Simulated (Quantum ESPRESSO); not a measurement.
**Run report: MgO, geometry relaxation**

System: MgO (2 atoms in the cell).
Method: Kohn-Sham DFT of a periodic cell, PBE, SSSP 1.3 efficiency PBE, no spin polarisation (Quantum ESPRESSO 7.5).

The structure derives from a Materials Project entry.

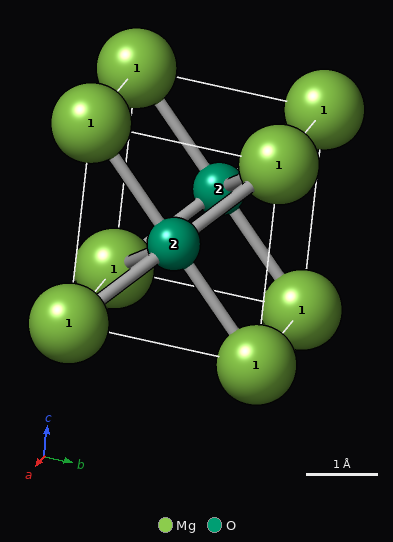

*The input geometry (ball-and-stick view of the reduced cell, seen slightly off an axis; atoms are numbered from 1 in the order of the input). An atom can appear more than once, as a periodic image.*

Near neighbours in the periodic cell (some may lie outside the picture): Mg has 6 O at 2.08 to 2.10 Å; O has 6 Mg at 2.08 to 2.10 Å.

Input:
```
&CONTROL
  calculation = 'relax'
  prefix = 'pwscf'
  outdir = './tmp'
  pseudo_dir = './pseudo'
  tprnfor = .true.
  tstress = .true.
  disk_io = 'low'
  nstep = 40
  forc_conv_thr = 0.0004
  etot_conv_thr = 1d-05
/
&SYSTEM
  ibrav = 0
  nat = 2
  ntyp = 2
  ecutwfc = 55
  ecutrho = 440
  nbnd = 9
  occupations = 'smearing'
  smearing = 'fd'
  degauss = 0.00367493
/
&ELECTRONS
  conv_thr = 4d-10
  electron_maxstep = 120
  mixing_beta = 0.5
/
&IONS
  ion_dynamics = 'bfgs'
/
ATOMIC_SPECIES
Mg    24.3050 Mg.pbe-n-kjpaw_psl.0.3.0.UPF
O     15.9990 O.pbe-n-kjpaw_psl.0.1.UPF
CELL_PARAMETERS bohr
   0.0000000000    3.9627583152    3.9627583152
   3.9231307321    0.0000000000    3.9627583152
   3.9231307321    3.9627583152    0.0000000000
ATOMIC_POSITIONS bohr
Mg     0.0000000000    0.0000000000    0.0000000000
O      3.9231307321    3.9627583152    3.9627583152
K_POINTS automatic
11 11 11 0 0 0
```

Hardware: 1 thread of Arm Neoverse V1, 24 GiB of memory available, shared host.

Command:
```bash
OMP_NUM_THREADS=1 pw.x -in pw.in > pw.out
```

Output:
```
This program is part of the open-source Quantum ESPRESSO suite
     for quantum simulation of materials; please cite
         "P. Giannozzi et al., J. Phys.:Condens. Matter 21 395502 (2009);
         "P. Giannozzi et al., J. Phys.:Condens. Matter 29 465901 (2017);
         "P. Giannozzi et al., J. Chem. Phys. 152 154105 (2020);
          URL
     in publications or presentations arising from this work. More details at

     file Mg.pbe-n-kjpaw_psl.0.3.0.UPF: wavefunction(s)  3S renormalized
     file O.pbe-n-kjpaw_psl.0.1.UPF: wavefunction(s)  2P renormalized
     Message from routine setup:
     using ibrav=0 with symmetry is DISCOURAGED, use correct ibrav instead

     G-vector sticks info
     --------------------
     sticks:   dense  smooth     PW     G-vecs:    dense   smooth      PW
     Sum         955     475    151                19307     6791    1243

     Using Slab Decomposition

     bravais-lattice index     =            0
     lattice parameter (alat)  =       5.6042  a.u.
     unit-cell volume          =     123.2134 (a.u.)^3
     number of atoms/cell      =            2
     number of atomic types    =            2
     number of electrons       =         8.00
     number of Kohn-Sham states=            9
     kinetic-energy cutoff     =      55.0000  Ry
     charge density cutoff     =     440.0000  Ry
     scf convergence threshold =      4.0E-10
     mixing beta               =       0.5000
     number of iterations used =            8  plain     mixing
     energy convergence thresh.=      1.0E-05
     force convergence thresh. =      4.0E-04
     Exchange-correlation= SLA  PW   PBX  PBC
                           (   1   4   3   4   0   0   0)
     nstep                     =           40

     celldm(1)=   5.604187  celldm(2)=   0.000000  celldm(3)=   0.000000
     celldm(4)=   0.000000  celldm(5)=   0.000000  celldm(6)=   0.000000

     crystal axes: (cart. coord. in units of alat)
               a(1) = (   0.000000   0.707107   0.707107 )
               a(2) = (   0.700036   0.000000   0.707107 )
               a(3) = (   0.700036   0.707107   0.000000 )

     reciprocal axes: (cart. coord. in units 2 pi/alat)
               b(1) = ( -0.714249  0.707107  0.707107 )
               b(2) = (  0.714249 -0.707107  0.707107 )
               b(3) = (  0.714249  0.707107 -0.707107 )

     PseudoPot. # 1 for Mg read from file:
     Mg.pbe-n-kjpaw_psl.0.3.0.UPF
     Pseudo is Projector augmented-wave + core cor, Zval =  2.0
     Generated using "atomic" code by A. Dal Corso  v.5.0.99 svn rev. 10869
     Shape of augmentation charge: PSQ
     Using radial grid of 1129 points,  4 beta functions with:
                l(1) =   0
                l(2) =   0
                l(3) =   1
                l(4) =   1
     Q(r) pseudized with 0 coefficients

     PseudoPot. # 2 for O  read from file:
     O.pbe-n-kjpaw_psl.0.1.UPF
     Pseudo is Projector augmented-wave + core cor, Zval =  6.0
     Generated using "atomic" code by A. Dal Corso  v.5.0.99 svn rev. 10869
     Shape of augmentation charge: BESSEL
     Using radial grid of 1095 points,  4 beta functions with:
                l(1) =   0
                l(2) =   0
                l(3) =   1
                l(4) =   1
     Q(r) pseudized with 0 coefficients

     atomic species   valence    mass     pseudopotential
     Mg                2.00    24.30500     Mg( 1.00)
     O                 6.00    15.99900     O ( 1.00)

     16 Sym. Ops., with inversion, found

   Cartesian axes

     site n.     atom                  positions (alat units)
         1        Mg     tau(   1) = (   0.0000000   0.0000000   0.0000000  )
         2        O      tau(   2) = (   0.7000357   0.7071068   0.7071068  )

     number of k points=   126  Fermi-Dirac smearing, width (Ry)=  0.0037

     Number of k-points >= 100: set verbosity='high' to print them.

     Dense  grid:    19307 G-vectors     FFT dimensions: (  40,  40,  40)

     Smooth grid:     6791 G-vectors     FFT dimensions: (  27,  27,  27)

     Initial potential from superposition of free atoms

     starting charge       7.9991, renormalised to       8.0000
     Starting wfcs are    8 randomized atomic wfcs +    1 random wfcs

     Self-consistent Calculation

     iteration #  1     ecut=    55.00 Ry     beta= 0.50
     Davidson diagonalization with overlap
     ethr =  1.00E-02,  avg # of iterations =  5.2

     total energy              =     -75.41524681 Ry
     estimated scf accuracy    <       0.37298519 Ry

     iteration #  2     ecut=    55.00 Ry     beta= 0.50
     Davidson diagonalization with overlap
     ethr =  4.66E-03,  avg # of iterations =  1.9

     total energy              =     -75.52246927 Ry
     estimated scf accuracy    <       0.06669254 Ry

     iteration #  3     ecut=    55.00 Ry     beta= 0.50
     Davidson diagonalization with overlap
     ethr =  8.34E-04,  avg # of iterations =  1.2

     total energy              =     -75.53473143 Ry
     estimated scf accuracy    <       0.00330742 Ry

     iteration #  4     ecut=    55.00 Ry     beta= 0.50
     Davidson diagonalization with overlap
     ethr =  4.13E-05,  avg # of iterations =  5.2

     total energy              =     -75.53551476 Ry
     estimated scf accuracy    <       0.00019474 Ry

     iteration #  5     ecut=    55.00 Ry     beta= 0.50
     Davidson diagonalization with overlap
     ethr =  2.43E-06,  avg # of iterations =  3.1

     total energy              =     -75.53560576 Ry
     estimated scf accuracy    <       0.00000076 Ry

     iteration #  6     ecut=    55.00 Ry     beta= 0.50
     Davidson diagonalization with overlap
     ethr =  9.50E-09,  avg # of iterations =  4.1

     total energy              =     -75.53560868 Ry
     estimated scf accuracy    <       0.00000039 Ry

     iteration #  7     ecut=    55.00 Ry     beta= 0.50
     Davidson diagonalization with overlap
     ethr =  4.89E-09,  avg # of iterations =  1.1

     total energy              =     -75.53560874 Ry
     estimated scf accuracy    <          7.9E-09 Ry

     iteration #  8     ecut=    55.00 Ry     beta= 0.50
     Davidson diagonalization with overlap
     ethr =  9.87E-11,  avg # of iterations =  5.4

     End of self-consistent calculation

     Number of k-points >= 100: set verbosity='high' to print the bands.

     the Fermi energy is     8.1255 ev

!    total energy              =     -75.53560877 Ry
     total all-electron energy =      -551.436710 Ry
     estimated scf accuracy    <          2.8E-10 Ry
     smearing contrib. (-TS)   =       0.00000000 Ry
     internal energy E=F+TS    =     -75.53560877 Ry

     The total energy is F=E-TS. E is the sum of the following terms:
     one-electron contribution =      -8.97736403 Ry
     hartree contribution      =      10.13589505 Ry
     xc contribution           =      -9.36157078 Ry
     ewald contribution        =     -26.52779536 Ry
     one-center paw contrib.   =     -40.80477366 Ry

     convergence has been achieved in   8 iterations

     Forces acting on atoms (cartesian axes, Ry/au):

     atom    1 type  1   force =     0.00000000    0.00000000   -0.00000000
     atom    2 type  2   force =    -0.00000000   -0.00000000    0.00000000

     Total force =     0.000000     Total SCF correction =     0.000000

     Computing stress (Cartesian axis) and pressure

          total   stress  (Ry/bohr**3)                   (kbar)     P=       82.30
   0.00067259  -0.00000000   0.00000000           98.94       -0.00        0.00
   0.00000000   0.00050293   0.00000000            0.00       73.98        0.00
  -0.00000000   0.00000000   0.00050293           -0.00        0.00       73.98

     BFGS Geometry Optimization
     Energy error            =      6.5E-61 Ry
     Gradient error          =      4.9E-31 Ry/Bohr

     bfgs converged in   1 scf cycles and   0 bfgs steps
     (criteria: energy <  1.0E-05 Ry, force <  4.0E-04 Ry/Bohr)

     End of BFGS Geometry Optimization

     Final energy             =     -75.5356087689 Ry
Begin final coordinates

ATOMIC_POSITIONS (bohr)
Mg               0.0000000000        0.0000000000        0.0000000000
O                3.9231307321        3.9627583152        3.9627583152
End final coordinates

=------------------------------------------------------------------------------=
   JOB DONE.
=------------------------------------------------------------------------------=
```

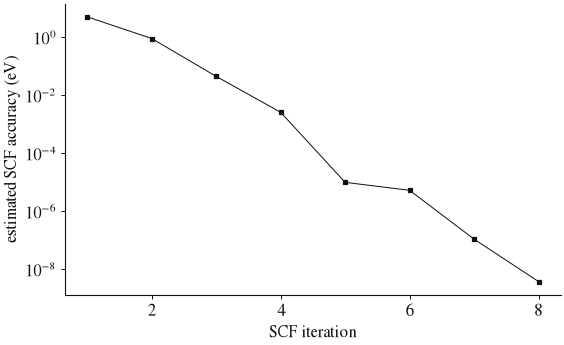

*Convergence of the self-consistent field: estimated SCF accuracy against the iteration.*

The field takes 8 iterations in all.

Results in brief:

| quantity | value |
| --- | --- |
| outcome | converged |
| space group (tolerance 0.01 Å) | I4/mmm (139) |
| electrons treated | 8 |
| free energy | −1027.7143 eV |
| Fermi energy | 8.126 eV |
| gap on the k-point mesh | 4.94 eV |
| pressure | 8.23 GPa |
| final volume | 18.26 Å³ |
| largest force (length of the vector) | under 0.001 eV/Å |
| wall time | 17 s |
| peak memory | 0.06 GiB |

Notes:

The cell is under a pressure of 8.2 GPa at this level, so it is not at its volume of zero pressure.
